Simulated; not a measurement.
# V (P-1): convergence with wavefunction cutoff

Aim: find how far wavefunction cutoff must go before the results for V settle, at PBE. This setting moves, with any that are tied to it; all else stays.

All numbers are computed with an electronic-structure code; they aren't measurements. Logs are shortened: lines on timing, memory, paths and dates and some standing lists are left out, and cuts for length are marked.

## Step 1: The structure

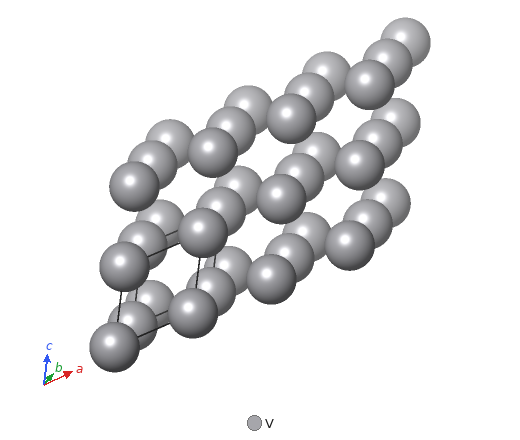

The structure, seen slightly off an axis (vanadium grey).

This isn't the form of V at room conditions, which is bcc.

## Step 2: With wavefunction cutoff 200 eV

Contents of input.yaml:

```yaml
crystal:
  lattice:
    - [-0.07564863, 2.04812515, 1.85486184]
    - [1.90212924, 0.02633807, 1.75287514]
    - [1.8823854, 1.92639461, 0.04608192]
  atoms:
    - { symbol: V, position: [0.0, 0.0, 0.0], spin: 2.0 }
hamiltonian:
  xc: pbe
  pseudopotentials: { kind: paw }
magnetization:
  spin_polarized: true
kpoints:
  mp_grid: { grid: [8, 9, 9] }
scf:
  occupations: { method: methfessel_paxton, width: 0.05 }
output:
  forces: true
  stress: true
  eigenvalues: true
basis:
  ecutwfc: "200 eV"
```

Potentials or basis: built-in PAW.

Launch:

```sh
> dft run input.yaml --threads 2 --pin off --max-ram 5632MiB --backend cpu --events-out ev --progress --plain --runs-dir out
```

Log:

```text
Warning: basis.ecutwfc = 200 eV is below the records' recommended 420 eV, and the density's cutoff is lower with it unless basis.ecutrho_ratio is high enough to keep the records' density cutoff: compare with a run at a higher cutoff
Warning: RAYON_NUM_THREADS=2 ignored (pool sized by the plan → 2); use --threads N
Engine: dft, aarch64-unknown-linux-gnu
Pseudopotentials: kind: paw
Pseudopotential: V, paw, valence charge 13, recommended cutoff 420 eV (normal), V.paw
Functional definition: PBE
  parameter kappa = 0.804
  parameter beta = 0.06672455060314922
  exchange = pbe_x(kappa = kappa, mu = beta*pi^2/3)
  correlation = pbe_c(beta = beta)
Crystal: 1 atoms, lattice volume = 13.539 Å³
Basis set: ecut = 200 eV, 83 PW (Γ), exchange–correlation on 30×24×30 points (8 copies of the dense FFT grid, shifted against one another)
Bands: 12, of which v1, the nominal top of the filled ones, is band 7 counted from 1 (6 counted from 0)
Symmetry: 2 space group operations
Space group: P-1 (ITA 2), of the structure as read, at distance tolerance 2.4e-5 Å
Magnetic group: BNS 2.4 (UNI 4), of the structure as read, at distance tolerance 2.4e-5 Å
k-points: 325 of 648
Non-local potential: V, projectors of the file, l = 0: 3, l = 1: 2, l = 2: 3, l = 3: 1
PAW form: soft (Blöchl's): semilocal exchange-correlation on the pseudo side does not see the compensation charge
PAW one-centre angular grid: V, 590 points (default); XC on 64 Gauss nodes
[... 31 lines left out ...]
this state was not tested for a lower state beside it, because cold or Methfessel-Paxton smearing, or corrected tetrahedra, fill the levels in a way that the test cannot read (fill_not_monotonic; see scf.lower_state_search)
SCF converged after 20 iterations
Magnetization: -0.0000 μB (6.5000 up, 6.5000 down)
Absolute magnetization: 0.0000 μB (∫|ρ↑−ρ↓|, with the PAW one-centre terms)
Spin contamination: 0.0000 ħ² per cell (⟨S²⟩ above its minimum at these occupations)
Per-site moments (μB) at R_I (Å): [(-3.7818928213422664e-6, 1.0535921680290048)]
Free energy (F): -2904.963147 eV
Harris-Foulkes:  -2904.963147 eV  (|F-HF|=2.73e-12)
Internal energy: -2904.962992 eV  (E = F + TS)
E sigma→0 (E₀):  -2904.963109 eV
Entropy (-TS):   -0.000155 eV (-0.155 meV/atom)
Fermi energy:    16.566997 eV
Step filling:    the computed levels leave a gap of 0.0033 eV = 0.1 smearing widths at the electron count; against every level under it full and every level over it empty, smearing changes F+E_penalty+E_count by -0.079 meV and its σ→0 estimate by -0.040 meV
--- Per-component energies (eV) ---
  E_band       = -160.165979
  E_kinetic    = 347.585204
  E_local      = -893.418377  (includes V_loc(G=0)·N_el)
  E_nonlocal   = -41.128422
  E_hartree    = 404.317714
  E_xc         = -131.979046
  E_vxc        = -167.439093  (∫ρ·V_xc dr)
  E_paw        = -1117.419265  (= ΣΔE_a)
  E_vpaw       = -214.404444  (= ΣTr[D̂ρ^β])
  E_aug_tail   = 0.003849  (compensation charges beyond the density's cutoff)
  E_ewald      = -1472.924649
  E_smearing   = -0.000155  (= −TS)
  E_closure    = 0.000000  (closes the sum)
  Σ components = -2904.963147   (vs F -2904.963147, Δ=0.00e0)
--- Forces (eV/Å), atoms counted from 1 ---
  atom   1  V      0.00000000     0.00000000     0.00000000
  max |Σ_I F_I| component: 0.00e0 eV/Å
--- Stress (GPa, compression-positive) ---
        1.556102      -3.743774      -6.979271
       -3.743774       0.544484       7.191119
       -6.979271       7.191119     -13.726831
  P = ⅓ Tr σ = -3.8754 GPa (-38.754 kbar)
--- Band table (eV; the first three rows and the last of 650) ---
  k-point 0 ↑: bands = ["-49.4364", "-22.3623", "-21.9814", "-21.7576", "9.7773", "16.2484", "16.7680", "17.6800", "18.1947", "18.9079", "34.6640", "38.3657"]
  k-point 1 ↑: bands = ["-49.4456", "-22.3805", "-22.1693", "-21.9015", "10.2914", "16.4319", "16.8228", "17.1714", "17.8448", "18.8398", "35.0996", "37.9141"]
  k-point 2 ↑: bands = ["-49.4217", "-22.6087", "-22.3745", "-22.0577", "11.5991", "16.2073", "16.5974", "17.4080", "17.9368", "18.5292", "33.9703", "35.3771"]
  k-point 324 ↓: bands = ["-49.2475", "-22.9134", "-22.6582", "-22.4776", "13.4297", "14.1058", "18.4813", "19.0743", "19.5154", "23.5345", "29.5844", "29.8480"]
```

Wall time 6.9 s (2 threads of Arm Neoverse V1, shared host); peak memory 0.29 GiB.

What came out:

* Free energy: -2904.9631 eV
* Pressure: -3.9 GPa
* Band gap on the k mesh: none (metal or under the smearing width)
* Net moment: 0.00 μB per cell
* Absolute moment: 0.00 μB per cell

## Step 3: With wavefunction cutoff 250 eV

input.yaml, as its differences from that of step 2:

```diff
@@ -21,2 +21,2 @@
 basis:
-  ecutwfc: "200 eV"
+  ecutwfc: "250 eV"
```

Potentials or basis: built-in PAW.

Launch:

```sh
> dft run input.yaml --threads 2 --pin off --max-ram 5632MiB --backend cpu --events-out ev --progress --plain --runs-dir out
```

Wall time 5.4 s (2 threads of Arm Neoverse V1, shared host); peak memory 0.31 GiB.

What came out:

* Free energy: -2910.9264 eV
* Pressure: 10.0 GPa
* Band gap on the k mesh: none (metal or under the smearing width)
* Net moment: 0.00 μB per cell
* Absolute moment: 0.00 μB per cell

## Step 4: With wavefunction cutoff 300 eV

input.yaml, as its differences from that of step 3:

```diff
@@ -21,2 +21,2 @@
 basis:
-  ecutwfc: "250 eV"
+  ecutwfc: "300 eV"
```

Launch:

```sh
> dft run input.yaml --threads 2 --pin off --max-ram 5632MiB --backend cpu --events-out ev --progress --plain --runs-dir out
```

It took 6.5 s on 2 threads of Arm Neoverse V1, shared host; peak memory 0.32 GiB.

Results:

```yaml
Free_energy: -2912.0404 eV
Pressure: 3.0 GPa
Band_gap_on_the_k_mesh: none (metal or under the smearing width)
Net_moment: 0.00 μB per cell
Absolute_moment: 0.00 μB per cell
```

## Step 5: With wavefunction cutoff 350 eV

input.yaml, as its differences from that of step 4:

```diff
@@ -21,2 +21,2 @@
 basis:
-  ecutwfc: "300 eV"
+  ecutwfc: "350 eV"
```

Launch:

```sh
> dft run input.yaml --threads 2 --pin off --max-ram 5632MiB --backend cpu --events-out ev --progress --plain --runs-dir out
```

Wall time 6.8 s (2 threads of Arm Neoverse V1, shared host); peak memory 0.34 GiB.

What came out:

- Free energy: -2912.1970 eV
- Pressure: 3.6 GPa
- Band gap on the k mesh: none (metal or under the smearing width)
- Net moment: 0.00 μB per cell
- Absolute moment: 0.00 μB per cell

## Step 6: With wavefunction cutoff 400 eV

input.yaml, as its differences from that of step 5:

```diff
@@ -21,2 +21,2 @@
 basis:
-  ecutwfc: "350 eV"
+  ecutwfc: "400 eV"
```

Potentials or basis: built-in PAW.

Launch:

```sh
> dft run input.yaml --threads 2 --pin off --max-ram 5632MiB --backend cpu --events-out ev --progress --plain --runs-dir out
```

Wall time 7.2 s (2 threads of Arm Neoverse V1, shared host); peak memory 0.36 GiB.

Results (log left out):

```
Free energy            : -2912.2106 eV
Pressure               : 3.7 GPa
Band gap on the k mesh : none (metal or under the smearing width)
Net moment             : 0.00 μB per cell
Absolute moment        : 0.00 μB per cell
```

## Step 7: With wavefunction cutoff 450 eV

input.yaml, as its differences from that of step 6:

```diff
@@ -21,2 +21,2 @@
 basis:
-  ecutwfc: "400 eV"
+  ecutwfc: "450 eV"
```

Launch:

```sh
> dft run input.yaml --threads 2 --pin off --max-ram 5632MiB --backend cpu --events-out ev --progress --plain --runs-dir out
```

Run time: 7.5 s. Hardware: 2 threads of Arm Neoverse V1, shared host; peak memory 0.38 GiB.

It converged, with:

* Free energy: -2912.2120 eV
* Pressure: 3.7 GPa
* Band gap on the k mesh: none (metal or under the smearing width)
* Net moment: 0.00 μB per cell
* Absolute moment: 0.00 μB per cell

## Step 8: With wavefunction cutoff 500 eV

input.yaml, as its differences from that of step 7:

```diff
@@ -21,2 +21,2 @@
 basis:
-  ecutwfc: "450 eV"
+  ecutwfc: "500 eV"
```

Launch:

```sh
> dft run input.yaml --threads 2 --pin off --max-ram 5632MiB --backend cpu --events-out ev --progress --plain --runs-dir out
```

It took 9 s on 2 threads of Arm Neoverse V1, shared host; peak memory 0.4 GiB.

Results (log left out):

- Free energy: -2912.2130 eV
- Pressure: 3.7 GPa
- Band gap on the k mesh: none (metal or under the smearing width)
- Net moment: 0.00 μB per cell
- Absolute moment: 0.00 μB per cell

## Step 9: With wavefunction cutoff 600 eV

input.yaml, as its differences from that of step 8:

```diff
@@ -21,2 +21,2 @@
 basis:
-  ecutwfc: "500 eV"
+  ecutwfc: "600 eV"
```

Potentials or basis: built-in PAW.

Launch:

```sh
> dft run input.yaml --threads 2 --pin off --max-ram 5632MiB --backend cpu --events-out ev --progress --plain --runs-dir out
```

Run time: 10 s. Hardware: 2 threads of Arm Neoverse V1, shared host; peak memory 0.43 GiB.

Results (log left out):

* Free energy: -2912.2136 eV
* Pressure: 3.7 GPa
* Band gap on the k mesh: none (metal or under the smearing width)
* Net moment: 0.00 μB per cell
* Absolute moment: 0.00 μB per cell

## Step 10: With wavefunction cutoff 800 eV

input.yaml, as its differences from that of step 9:

```diff
@@ -21,2 +21,2 @@
 basis:
-  ecutwfc: "600 eV"
+  ecutwfc: "800 eV"
```

Launch:

```sh
> dft run input.yaml --threads 2 --pin off --max-ram 5632MiB --backend cpu --events-out ev --progress --plain --runs-dir out
```

It took 14 s on 2 threads of Arm Neoverse V1, shared host; peak memory 0.49 GiB.

The run converged. Its results:

- Free energy: -2912.2140 eV
- Pressure: 3.7 GPa
- Band gap on the k mesh: none (metal or under the smearing width)
- Net moment: 0.00 μB per cell
- Absolute moment: 0.00 μB per cell

## Step 11: Result

```csv
wavefunction cutoff,"energy less the tightest run, at zero smearing (meV/atom)",pressure (GPa),SCF cycles,CPU time (s),peak memory (GiB)
200 eV,7250.88,-3.88,20,13,0.29
250 eV,1287.58,9.99,15,10,0.31
300 eV,173.64,3.03,15,12,0.32
350 eV,17.02,3.62,14,13,0.34
400 eV,3.39,3.70,14,14,0.36
450 eV,1.98,3.68,14,14,0.38
500 eV,1.01,3.67,14,17,0.4
600 eV,0.36,3.66,14,19,0.43
800 eV,0.00,3.66,14,27,0.49
```

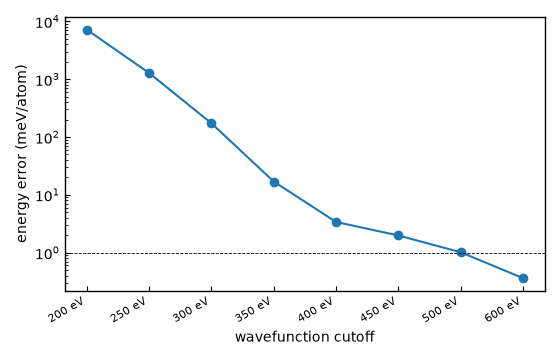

Size of the energy error against the tightest run, which is left out; errors under 0.01 meV/atom are drawn at 0.01, and the dashed line marks 1 meV/atom.

Against the tightest run, the energy stays within 1 meV/atom from 600 eV on; the pressure stays within 0.1 GPa from 350 eV on. The tightest run that finished is the yardstick and may itself not be fully converged.

Caveats: the starting moments weren't kept.
